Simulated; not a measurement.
**Geometry relaxation, with input and output: CH6Si14 (part 2 of 5)**

The same run, continued: CH6Si14 (slab, 42 atoms in the cell); DFT PBE+D3(BJ), scalar-relativistic, plane waves, PAW, no spin polarisation; cutoff 420 eV, 4×4×1 k-mesh, Gaussian smearing of 0.05 eV. The structure derives from an entry of the Crystallography Open Database. The input holds or restrains some coordinates.

What the program printed, continued
```
relax step  21: F+E_penalty+E_count = -18496.63301044 eV  Δ(F+E_penalty+E_count) = -5.336e-3 eV  max|allowed force component| = 1.594e-1 eV/Å  Δτ_max = 0.0959 Å  (6 SCF iters, dr2 threshold 2.40e-5 eV, accepted)
SCF 22 converged in 6 iterations: F = -18496.638067 eV  dr2 = 7.71e-6
relax step  22: F+E_penalty+E_count = -18496.63806676 eV  Δ(F+E_penalty+E_count) = -5.056e-3 eV  max|allowed force component| = 1.035e-1 eV/Å  Δτ_max = 0.1031 Å  (6 SCF iters, dr2 threshold 1.87e-5 eV, accepted)
SCF 23 converged in 7 iterations: F = -18496.640487 eV  dr2 = 5.77e-7
relax step  23: F+E_penalty+E_count = -18496.64048712 eV  Δ(F+E_penalty+E_count) = -2.420e-3 eV  max|allowed force component| = 8.270e-2 eV/Å  Δτ_max = 0.0923 Å  (7 SCF iters, dr2 threshold 4.52e-6 eV, accepted)
SCF 24 converged in 8 iterations: F = -18496.641791 eV  dr2 = 5.53e-8
relax step  24: F+E_penalty+E_count = -18496.64179059 eV  Δ(F+E_penalty+E_count) = -1.303e-3 eV  max|allowed force component| = 7.067e-2 eV/Å  Δτ_max = 0.0813 Å  (8 SCF iters, dr2 threshold 2.88e-6 eV, accepted)
SCF 25 converged in 8 iterations: F = -18496.642161 eV  dr2 = 1.38e-8
relax step  25: F+E_penalty+E_count = -18496.64216072 eV  Δ(F+E_penalty+E_count) = -3.701e-4 eV  max|allowed force component| = 3.567e-2 eV/Å  Δτ_max = 0.0301 Å  (8 SCF iters, dr2 threshold 3.19e-6 eV, accepted)
SCF iter   1: F=—  HF=-18496.642245 eV  |F-HF|=—  |Δ(HF+E_count)|=         —  Δρ=2.34e-4  dr2=4.62e-4  ethr=3.55e-6  p=0.122 e·Å  D=1.32e-2 V/Å  ΔV_dip=-0.38 eV  dr2_dipole=3.88e-6  V_vac-E_F(+/−)=4.11/4.48 eV  ⟨swp⟩=3.0  Hψ=2060  notcnv=0  defer=152
efield: sawtooth ramp at fractional position 0.9399 (handed on by an earlier solve), width 0.1000; the density the first Hamiltonian is built on has a dipole p = 0.122 e·Å; the dipole correction subtracts the counter field D = 1.32e-2 V/Å, which shifts the + side's vacuum level by -0.38 eV against the − side's; the planar-averaged density in the ramp window peaks in size at 2.5e-6 e/Å³
preconditioner: auto → Resta (q_TF=auto, 1.788 Å⁻¹)  ε∞=2.5  [insulator: Δε(μ)=0.693 eV  Ē_g=8.434 eV  σ=0.050 eV  W_gap=1.00  n_scr=156 (ndim 8)  ℏωp=10.4 eV  f_vac=0.554  D(μ)=0.00/eV (n_scr^D=0)  ε∞_Penn≈2.5  vacuum switching on, ρ_ref=5.2e-3 e/Å³]
SCF iter   2: F=—  HF=-18496.642186 eV  |F-HF|=—  |Δ(HF+E_count)|=   5.86e-5  Δρ=1.11e-4  dr2=1.09e-4  ethr=3.50e-7  p=0.124 e·Å  D=1.34e-2 V/Å  ΔV_dip=-0.38 eV  dr2_dipole=7.45e-6  V_vac-E_F(+/−)=4.10/4.48 eV  ⟨swp⟩=2.0  Hψ=1542  notcnv=0  defer=153
SCF iter   3: F=—  HF=-18496.642204 eV  |F-HF|=—  |Δ(HF+E_count)|=   1.77e-5  Δρ=3.94e-5  dr2=2.31e-4  ethr=8.24e-8  p=0.120 e·Å  D=1.30e-2 V/Å  ΔV_dip=-0.37 eV  dr2_dipole=8.58e-5  V_vac-E_F(+/−)=4.11/4.48 eV  ⟨swp⟩=2.0  Hψ=1375  notcnv=0  defer=153  recentre
SCF iter   4: F=—  HF=-18496.642182 eV  |F-HF|=—  |Δ(HF+E_count)|=   2.16e-5  Δρ=1.32e-5  dr2=1.03e-5  ethr=8.24e-8  p=0.124 e·Å  D=1.34e-2 V/Å  ΔV_dip=-0.38 eV  dr2_dipole=4.52e-6  V_vac-E_F(+/−)=4.10/4.48 eV  ⟨swp⟩=2.0  Hψ=971  notcnv=0  defer=153
SCF iter   5: F=—  HF=-18496.642459 eV  |F-HF|=—  |Δ(HF+E_count)|=   2.77e-4  Δρ=4.62e-6  dr2=5.99e-7  ethr=7.82e-9  p=0.123 e·Å  D=1.33e-2 V/Å  ΔV_dip=-0.38 eV  dr2_dipole=1.10e-8  V_vac-E_F(+/−)=4.10/4.48 eV  ⟨swp⟩=2.0  Hψ=1186  notcnv=0  defer=153
SCF iter   6: F=—  HF=-18496.642459 eV  |F-HF|=—  |Δ(HF+E_count)|=   5.30e-8  Δρ=1.71e-6  dr2=1.87e-7  ethr=4.54e-10  p=0.123 e·Å  D=1.33e-2 V/Å  ΔV_dip=-0.38 eV  dr2_dipole=6.76e-9  V_vac-E_F(+/−)=4.11/4.48 eV  ⟨swp⟩=2.0  Hψ=1359  notcnv=0  defer=153
SCF iter   7: F=-18496.642459 eV  HF=-18496.642459 eV  |F-HF|=8.49e-9  |Δ(HF+E_count)|=   4.11e-9  Δρ=7.12e-7  dr2=1.16e-8  ethr=7.58e-11  p=0.123 e·Å  D=1.33e-2 V/Å  ΔV_dip=-0.38 eV  dr2_dipole=1.48e-13  V_vac-E_F(+/−)=4.11/4.48 eV  ⟨swp⟩=16.0  Hψ=8710  notcnv=0
WARN: dispersion: an atom stands within reach of a switch of its C6 between two reference coordination numbers of its element: through that C6 alone, e_disp changes by 0.025 eV or more while the distances to its neighbours run over a stretch of 0.05 Å that contains this geometry (sites counted from 0 in the run's list of atoms or, in a supercell that it derives, in that cell's: here a list of 42) — site 34 (Si): coordination number 3.333 (about 3.19 to 3.48 with every neighbour 0.05 Å farther or nearer), switch near 3.404 between the references 2.941 (weight 0.63) and 3.868 (weight 0.37), e_disp changing by some 0.03 eV. This is how the published method behaves, and the energy and the forces stay consistent. Where you compare this geometry's total energy with another's, compare their components.e_disp too, and, where the geometries are yours to choose, keep both on one side of the switch, which a site's coordination number tells: a relaxation that ends in reach of it can search the other side under relax.adjacent_minimum: search, except where no move that the cell, the constraints and the symmetry allow carries the atom there
SCF 26 converged in 7 iterations: F = -18496.642459 eV  dr2 = 1.16e-8
relax step  26: F+E_penalty+E_count = -18496.64245942 eV  Δ(F+E_penalty+E_count) = -2.987e-4 eV  max|allowed force component| = 1.701e-2 eV/Å  Δτ_max = 0.0067 Å  (7 SCF iters, accepted)
```

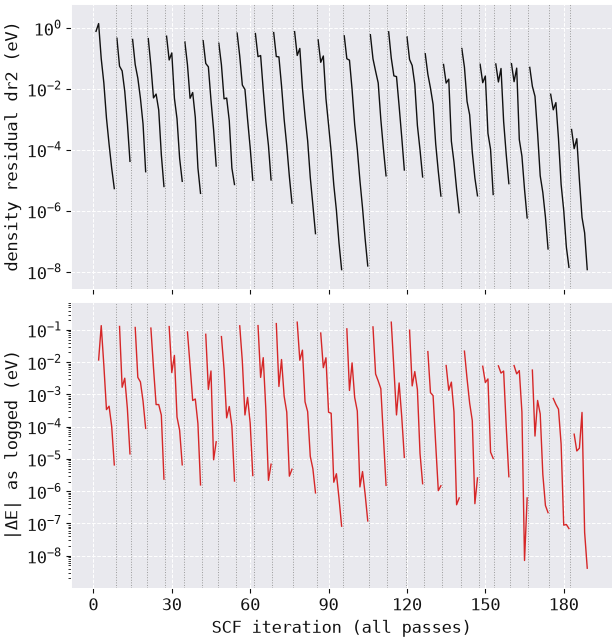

Figure 1. Convergence of the self-consistent field: density residual dr2 and size of the energy change against the SCF iteration. The dotted lines part the SCF passes of the relaxation: geometry steps, rejected trials and re-solves on a re-selected basis. The 26 passes take 6 to 10 iterations each, 189 in all.

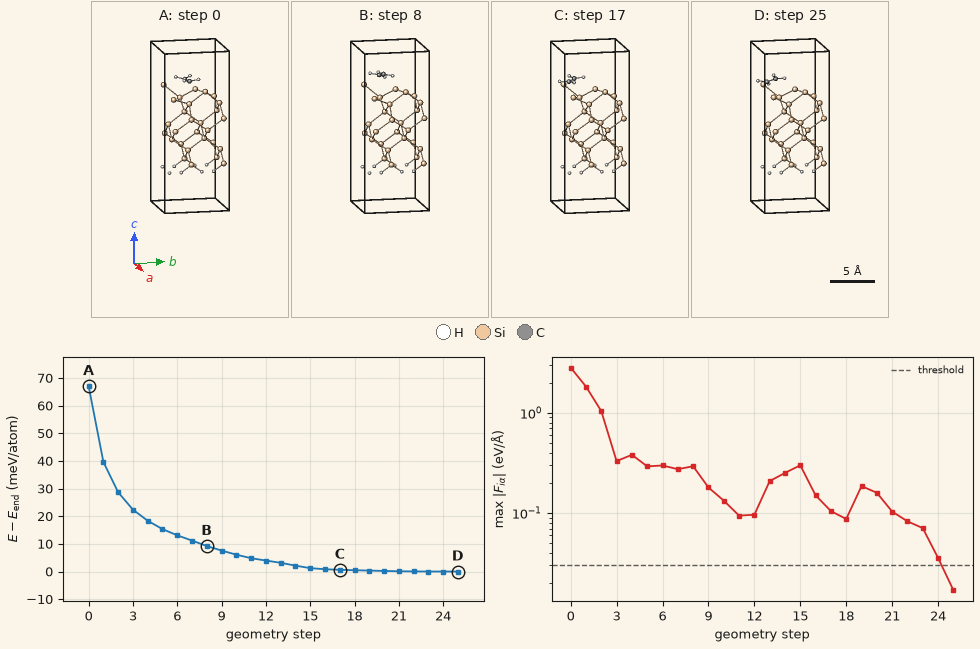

Figure 2. Frames of the restrained relaxation (ball-and-stick view of the cell of the calculation, with the vacuum cut short (origin shifted), seen slightly off an axis) above the curves, on which the letters mark them (the first geometry is step 0 here and step 1 in the log).

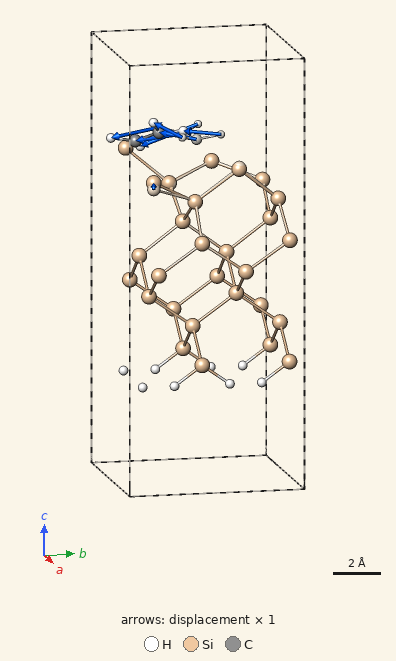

Figure 3. Start (faint) and end (solid) with the displacements as blue arrows, at true length (ball-and-stick view of the cell of the calculation, with the vacuum cut short (origin shifted), seen slightly off an axis). The largest move is that of H42, 2.65 Å. Largest moves by element: H 2.65 Å, C 2.12 Å, Si 0.30 Å. The cell stays as it was. Among the contacts that change: Si34–Si36 2.372 → 2.470 Å, Si30–Si34 2.341 → 2.404 Å, Si27–Si29 2.378 → 2.336 Å, Si29–Si34 2.341 → 2.358 Å. Among the angles that change: Si28–Si30–Si34 82.6° → 90.6°, Si30–Si34–Si36 117.2° → 110.3°, Si29–Si34–Si30 120.8° → 115.5°. The energy falls by 67.1 meV per atom in 25 geometry steps. The largest force component left free by the constraints goes from 2.8 to 0.017 eV/Å. (Atoms are counted from 1 in the order of the input.)

```
WARN: The output density's exchange-correlation potential varies sharply where the density is thin. Do not read a vacuum level from v_tot or v_xc, or from such a field of the output density. On a cell that repeats whose density bears no net charge and no dipole along the vacuum's axis use v_es (v_loc + v_h of the components); under efield.dipole_correction with no amplitude use v_es + v_field, which holds any external_charges[].barrier, or the levels of the report's work_function block, which leave it out; under a non-zero efield.amplitude the vacuum is tilted and has no level; on a cell that repeats and bears such a dipole with no correction it is tilted too, and efield.dipole_correction with no amplitude gives each side of its ramp a level where efield: is served; in a cell that repeats whose density bears a net charge (total_charge, or a fill off its count) it is curved and has none; of a slab under crystal.periodic whose density bears no net charge use v_es, which has a level on each side, short of where the two are joined; of another it falls or rises all the way out and has none; of a slab beside external_charges read slab_vacuum_level instead, which it has where they leave it neutral. The grid or the basis barely resolves most such structure, and the values can differ between equally converged runs; as a rule a tighter scf.convergence.dr2_threshold does not remove it. Where the density itself ripples (under the LDA too) a higher basis.ecutwfc lessens it. The files hold the spikes' plane waves up to the density's cutoff. Files: v_tot_of_output_density and the like, and their columns of v_z.tsv (output.write_potential); v_xc_of_output_density and the like, and their columns of v_comp_z.tsv (output.write_potential_components). Measured: with its Gaussian average of σ = 0.25 Å subtracted twice, the exchange-correlation potential is over 0.1 eV at 327 of the grid points where the equally averaged density (valence and model cores) is under 1e-3 e/Å³, and 0.489 eV at the most among them, at an averaged density of 8.9e-4 e/Å³. The input density's (outcome.potential() and, of a run that writes arrays, v_tot and v_xc) is over 0.1 eV, so measured, at 328 points of its own thin density, 0.492 eV at the most. See output.write_potential in the manual, Limitations
SCF converged after 7 iterations
Free energy (F): -18496.642459 eV
Harris-Foulkes:  -18496.642459 eV  (|F-HF|=8.49e-9)
Internal energy: -18496.642459 eV  (E = F + TS)
E sigma→0 (E₀):  -18496.642459 eV
Fermi energy:    -0.505712 eV
Dipole field:    D = 0.013321 V/Å  (p = 0.122652 e·Å, saw-weighted, corrected)
Work function:   Φ+ = 4.1052 eV   Φ− = 4.4828 eV
Levels:          The Fermi level and band energies are counted from a zero that moves with the ramp; work functions are not
--- Per-component energies (eV) ---
  E_band       = -768.734067
  E_kinetic    = 1470.136205
  E_local      = -47521.604719  (includes V_loc(G=0)·N_el)
  E_nonlocal   = 803.962631
  E_hartree    = 23064.751137
  E_xc         = -1745.533927
  E_vxc        = -1561.170259  (∫ρ·V_xc dr)
  E_paw        = -14562.278667  (= ΣΔE_a)
  E_vpaw       = -90.004701  (= ΣTr[D̂ρ^β])
  E_aug_tail   = -0.015074  (compensation charges beyond the density's cutoff)
  E_efield     = 0.000817  (sawtooth field / dipole correction)
  E_vefield    = 0.450067  (∫n·V_field dr)
  E_ewald      = 20001.856571
  E_disp       = -7.917434  (pairwise vdW)
  E_smearing   = -0.000000  (= −TS)
  E_closure    = 0.000000  (closes the sum)
  Σ components = -18496.642459   (vs F -18496.642459, Δ=0.00e0)
--- Forces (eV/Å), atoms counted from 1 ---
  atom   1  H     -0.00054471     0.46291042    -0.08180429
  atom   2  H     -0.00668329    -0.46184627    -0.08103701
  atom   3  H      0.00032917     0.46203416    -0.08055210
  atom   4  H      0.00181137    -0.46210193    -0.08082500
  atom   5  H     -0.00320295    -0.47089002    -0.09254087
  atom   6  H      0.00610273     0.46942783    -0.09172193
  atom   7  H      0.00544507    -0.47050737    -0.09393988
  atom   8  H     -0.00669692     0.46951394    -0.09040050
  atom   9  Si     0.00902275    -0.00408632     0.25548382
  atom  10  Si    -0.00254531     0.00101270     0.25513276
  atom  11  Si    -0.00382669     0.00600636     0.20886407
  atom  12  Si     0.00339435     0.00447614     0.20826118
  atom  13  Si     0.13364664    -0.00022188    -0.07193227
  atom  14  Si     0.14981413    -0.01090701    -0.06610198
  atom  15  Si    -0.15302686    -0.00140547    -0.06903318
  atom  16  Si    -0.15029784     0.00295777    -0.07504195
  atom  17  Si     0.45139463    -0.00644801    -0.04195076
  atom  18  Si     0.31192642     0.03110561     0.02508699
  atom  19  Si    -0.33930209     0.00632196    -0.00314340
  atom  20  Si    -0.40858869    -0.02676920     0.07167644
  atom  21  Si     0.00035816     0.00031741    -0.00057643
  atom  22  Si     0.00093801    -0.00016502    -0.00020207
  atom  23  Si    -0.00013111    -0.00013429     0.00041184
  atom  24  Si    -0.00109863     0.00082012    -0.00155409
  atom  25  Si     0.00007103    -0.00013423    -0.00036876
  atom  26  Si     0.00008157     0.00026607    -0.00024328
  atom  27  Si     0.00002200    -0.00077746    -0.00363729
  atom  28  Si    -0.00235317     0.00110052    -0.00175467
  atom  29  Si    -0.00181330    -0.00189022    -0.00083786
  atom  30  Si     0.00043199    -0.00076361    -0.00270961
  atom  31  Si     0.00105802    -0.00172967     0.00257370
  atom  32  Si     0.00081366     0.00040912     0.00017658
  atom  33  Si     0.00055513     0.00061512    -0.00114377
  atom  34  Si     0.00680756     0.00022106     0.00137483
  atom  35  Si     0.00038830     0.00136389     0.00165028
  atom  36  Si    -0.00097429    -0.00022943    -0.00057812
  atom  37  C     -0.01700543    -0.00550663    -0.01377996
  atom  38  C      0.01457416     0.00617257     0.00721683
  atom  39  H      0.00491811    -0.00353852     0.00368770
  atom  40  H      0.00097396     0.00655064     0.00354456
  atom  41  H     -0.00234053    -0.00571795     0.00305344
  atom  42  H     -0.00439846     0.00217626    -0.00071842
  max |Σ_I F_I| component: 6.55e-5 eV/Å
--- Band table (eV; the first three rows and the last of 10) ---
  k-point 0: bands = ["-16.7183", "-12.2790", "-11.7872", "-11.6088", "-10.5052", "-10.3561", "-10.2940", "-10.2559", "-10.2474", "-10.1776", "-9.7305", "-9.6921", "-9.1721", "-8.9401", "-8.9202", "-8.3141", "-8.2342", "-8.2205", "-8.2027", "-8.1549", "-7.9818", "-7.8746", "-7.2611", "-7.2275", "-7.1120", "-6.9380", "-6.8629", "-6.6813", "-6.5792", "-6.3703", "-6.3146", "-6.0399", "-5.4975", "-5.2021", "-4.8543", "-4.3606", "-4.0961", "-3.9731", "-3.8502", "-3.8248", "-3.6318", "-3.4770", "-3.3645", "-3.3271", "-3.2419", "-3.1588", "-3.0561", "-2.8864", "-2.8294", "-2.6419", "-2.4790", "-2.3080", "-2.1775", "-2.1334", "-2.0647", "-1.7749", "-1.7297", "-1.7180", "-1.7046", "-1.6006", "-1.5280", "-1.2812", "-1.2603", "-1.1170", "-1.0153", "-0.9566", "-0.1613", "0.3582", "0.5315", "0.5928", "0.7046", "0.8458", "1.0586", "1.2455", "1.3948", "1.3992", "1.5464", "1.6555", "1.7422", "1.8201", "1.9481", "2.0521", "2.0643", "2.3240", "2.5038", "2.5182", "2.6159", "2.6303", "2.7026", "2.7358", "2.9187", "3.0426", "3.1175", "3.1834", "3.2999", "3.3089", "3.3393", "3.5162", "3.5691", "3.6960", "3.7362", "3.8489", "3.8748", "3.8921", "3.9757", "4.0735", "4.2926", "4.3691"]
  k-point 1: bands = ["-16.7180", "-12.1461", "-11.7922", "-11.4800", "-11.0977", "-10.5671", "-10.3846", "-10.1246", "-10.1100", "-9.8429", "-9.6002", "-9.5641", "-9.1406", "-9.0496", "-8.9680", "-8.8750", "-8.7578", "-8.6510", "-8.4575", "-7.7903", "-7.4197", "-7.3061", "-7.3017", "-7.2684", "-7.0469", "-6.8442", "-6.7562", "-6.4042", "-6.2791", "-6.0405", "-6.0142", "-5.5537", "-5.2896", "-5.1918", "-4.8865", "-4.5357", "-4.3931", "-4.1978", "-4.0611", "-3.8934", "-3.8314", "-3.6264", "-3.4276", "-3.2694", "-3.2249", "-3.1379", "-3.0684", "-3.0418", "-2.8833", "-2.8399", "-2.7816", "-2.5176", "-2.4376", "-2.4090", "-2.3667", "-2.1809", "-2.1720", "-1.9755", "-1.8972", "-1.7715", "-1.5855", "-1.5356", "-1.2826", "-1.1539", "-1.0684", "-0.8843", "0.1427", "0.5549", "0.6615", "0.7427", "1.1852", "1.2316", "1.3226", "1.4436", "1.5125", "1.6121", "1.7656", "1.9010", "1.9608", "2.0071", "2.1271", "2.2711", "2.3658", "2.4081", "2.5387", "2.6574", "2.6777", "2.7450", "2.8577", "3.0332", "3.0670", "3.1464", "3.1843", "3.2396", "3.2847", "3.4145", "3.4683", "3.5199", "3.5519", "3.6609", "3.7483", "3.8380", "3.9403", "3.9467", "4.2061", "4.2909", "4.3079", "4.4502"]
```

Timing: a run of the PBE+D3(BJ) relaxation behind this (42 atoms in its input) took 9.6 min on 8 threads of Intel Xeon Platinum 8488C (Sapphire Rapids), with a peak memory of 5.9 GiB. The command was `dft run input.yaml --threads 8 --pin off --max-ram 22528MiB --backend cpu --events-out ev --progress --plain --runs-dir out`. The host was shared with other jobs. The program was a development build.
